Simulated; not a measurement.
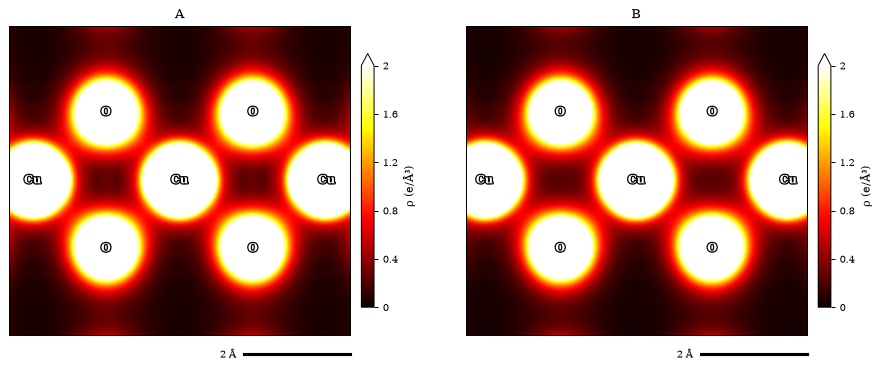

CuO. The valence charge density (pseudo) of two cells that differ in size and shape, on the (010) plane of each (indices in the axes of the calculation cell), at one length scale and on one colour scale: B has 10.5 Å³ an atom and A 9.9.

The calculation used DFT PBE, scalar-relativistic, plane waves, PAW.

In a PAW calculation such maps are meaningful between the atoms, not at the nuclei.

The larger cell:

```cif
data_structure
_symmetry_space_group_name_H-M 'P 1'
_symmetry_Int_Tables_number 1
_cell_length_a 2.8639
_cell_length_b 2.8639
_cell_length_c 5.1334
_cell_angle_alpha 90.009
_cell_angle_beta 90.009
_cell_angle_gamma 89.899
_cell_volume 42.10
loop_
_atom_site_label
_atom_site_type_symbol
_atom_site_fract_x
_atom_site_fract_y
_atom_site_fract_z
_atom_site_occupancy
Cu1 Cu 0.00000 0.50000 0.00000 1
Cu2 Cu 0.50000 0.00000 0.50000 1
O1 O 0.50007 0.49993 0.25000 1
O2 O 0.49993 0.50007 0.75000 1
```

The smaller cell: a = 2.770 Å, b = 2.770 Å, c = 5.137 Å, α = 90.01°, β = 90.01°, γ = 89.83°.

**What does the compression do to the bonding and the properties?**

From the larger cell to the smaller, the shortest Cu–O contact goes from 1.92 to 1.89 Å, and the density at its midpoint from 0.69 to 0.75 e/Å³; the pressure goes from 10 to 22 GPa.

Of two timed runs behind this (PBE fixed-volume relaxation; inputs of 4 atoms), the shorter needed 54 s of wall time and the longer 56 s, on one thread of Intel Xeon 6975P-C (Granite Rapids). Launch command: `dft run input.yaml --threads 1 --pin off --max-ram 2560MiB --backend cpu --events-out ev --progress --plain --runs-dir out`. The hosts were shared, so the times are rough. The program was a development build.
